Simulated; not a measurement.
## A point defect in Al3GaN4: an electron-density study

Supercell: a = 8.80 Å, b = 8.80 Å, c = 8.80 Å, α = 90.00°, β = 90.00°, γ = 90.00°.

The calculation used DFT PBE, scalar-relativistic, plane waves, PAW.

Core electrons are frozen (PAW), so the maps are meaningful between the atoms, not at the nuclei.

Part 1: The defect

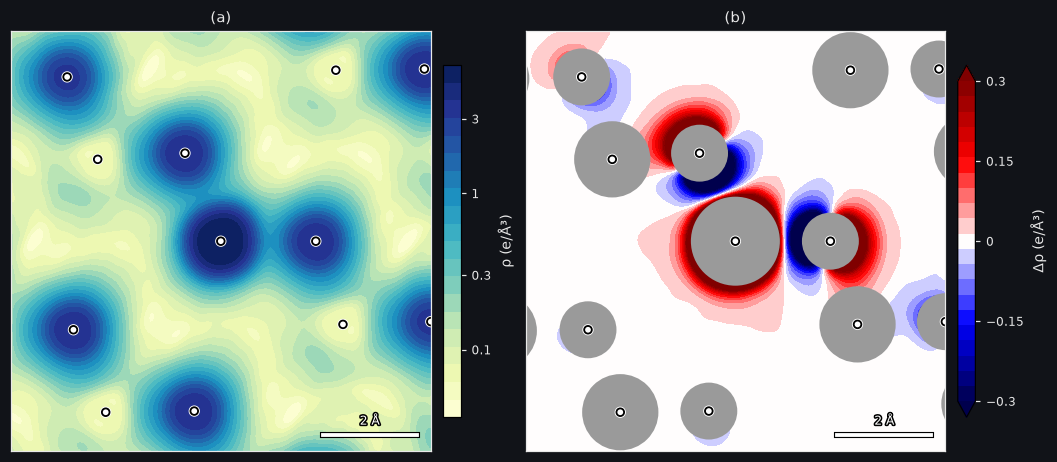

A point defect in Al3GaN4, in a 64-site supercell (relaxed): (a) valence pseudo-density and (b) its difference from the perfect crystal, on a plane through the defect site (centre) and two of its neighbours; periodic copies of the defect may show near the edges. Circles mark nuclei; grey discs cover the cores in (b).

Host space group P-43m; k mesh 2×2×2, Gaussian smearing of 0.05 eV; spin-polarised. The host cell comes from a database of computed structures, not from a measurement. Periodic copies of the defect are only 8.8 Å apart, so its states may overlap. The defect started at one place with small seeded moments; other sites and spin states weren't tried.

Q: Which defect is it: an aluminium vacancy, interstitial Li or Mo on an aluminium site?

A: Mo on an aluminium site: the site holds an atom whose density differs from that of its host twins. Counted by group (filled d shells left out), the cell holds 3 valence electrons more than the perfect one.

Part 2: Spin

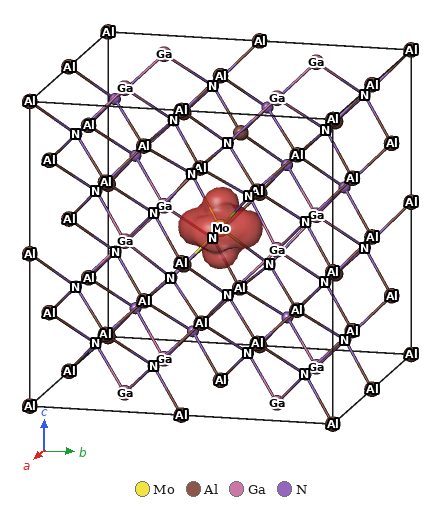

Mo on an aluminium site in Al3GaN4 (64-site supercell, relaxed). Spin density (up less down): red surfaces at +0.15, none at −0.15 e/Å³, in the supercell (defect at the centre) seen slightly off an axis.

Q: What does the spin density show?

A: The supercell carries 3.0 μB.
- The unpaired spin is localised: about 90 % of it stands above the even share that like atoms far from the site hold, and about 85 % lies on the five atoms within 2.1 Å of the site, out of 64. The largest shares are on the Mo atom at the site (65 %) and four N atoms 2.0 Å from the site (20 % together).
- Shares are sums over atomic cells sized by the Bader volumes, so neighbours' cells catch the tails of the central atom's orbitals, and their own moments can be near zero or opposite.

Part 3: States near the Fermi level

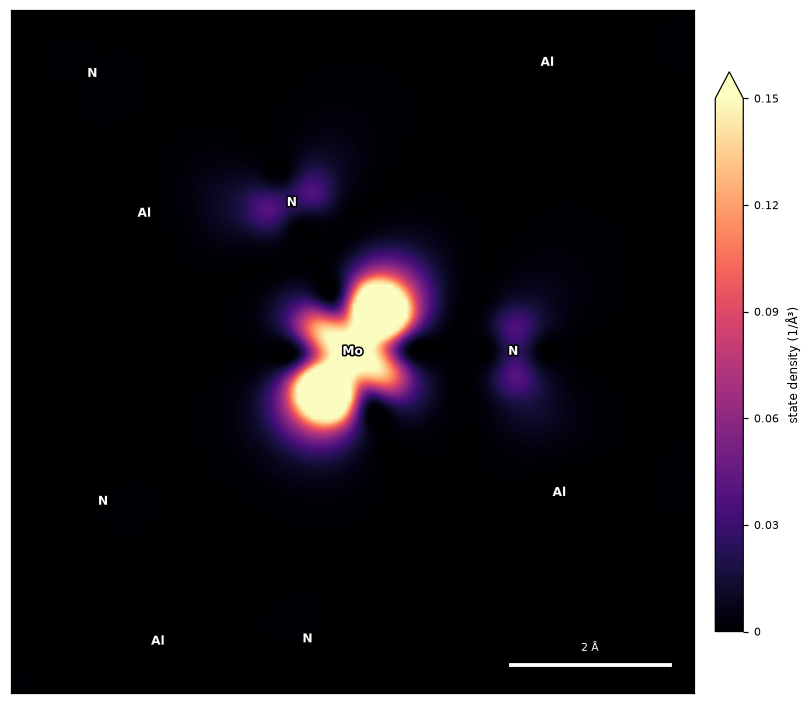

Mo on an aluminium site in Al3GaN4 (64-site supercell, relaxed). Density of the Kohn–Sham states between −0.98 and −0.79 eV from the Fermi level, scaled to one electron: a map on a plane through the defect site (centre) and two of its neighbours; periodic copies of the defect may show near the edges.

Q: Is this a localised defect state, and where does it sit?

A: The summed density of these states is localised: about 90 % of it stands above the even share that like atoms far from the site hold, and about 90 % lies on the five atoms within 2.1 Å of the site, out of 64. The largest shares are on the Mo atom at the site (60 %) and four N atoms 2.0 Å from the site (30 % together).
- Shares are sums over atomic cells sized by the Bader volumes.
- Projected on a minimal set of atomic orbitals, a measure other than the cells, its character is Mo 4d (70 %) and N 2p (20 %).
- The window holds 2 spin-orbitals, filled, all of one spin.
- The perfect supercell's gap on this k mesh is 3.5 eV (semilocal functionals narrow gaps, and a coarse mesh can miss the band edges).

Part 4: Changing the charge

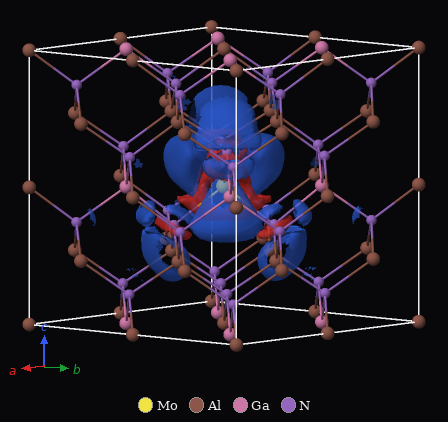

Mo on an aluminium site in Al3GaN4 (64-site supercell, charge +1 at the neutral defect's positions). Change of density from the neutral defect, for each electron removed, positive where density is lost: blue surfaces at +0.006 and red ones at −0.006 1/Å³, in the supercell (defect at the centre) seen at an oblique angle (the regions close to the nuclei are left out). Cores are masked to 1.0 Å (Mo), 0.8 Å (Al), 0.8 Å (Ga) and 0.6 Å (N).

Host space group P-43m; k mesh 2×2×2, Gaussian smearing of 0.05 eV; spin-polarised; the charge is compensated by a uniform background, with no correction for the cell's size. The host cell comes from a database of computed structures, not from a measurement. Periodic copies of the defect are only 8.8 Å apart, so its states may overlap. The defect started at one place with small seeded moments; other sites and spin states weren't tried.

Q: Where does the charge come from or go?

A: The map is the change of the whole density, so it holds the host's screening as well as the carrier: about 25 % of it stands above the even share that like atoms far from the site hold, and about 35 % lies on the five atoms within 2.1 Å of the site, out of 64. The largest shares are on the Mo atom at the site (10 %) and four N atoms 2.0 Å from the site (20 % together).
Shares are sums over atomic cells sized by the Bader volumes.
The moment goes from 3.0 to 2.0 μB.
The moment changes by about one μB, so the electron removed is of one spin; this alone doesn't say whether it belongs to the defect or to a host band.
The neutral cell has no gap at its Fermi level: its highest electrons sit in a partly filled band, so moments needn't be whole; PBE's narrow gaps, its spreading of carriers and the small cell can add to this.

Run times: 100 s (neutral defect), 3.4 s (perfect supercell), 16 s (state densities) and 100 s (charged defect), on 8 threads of Intel(R) Xeon(R) 6975P-C (Granite Rapids), with other jobs on the host.
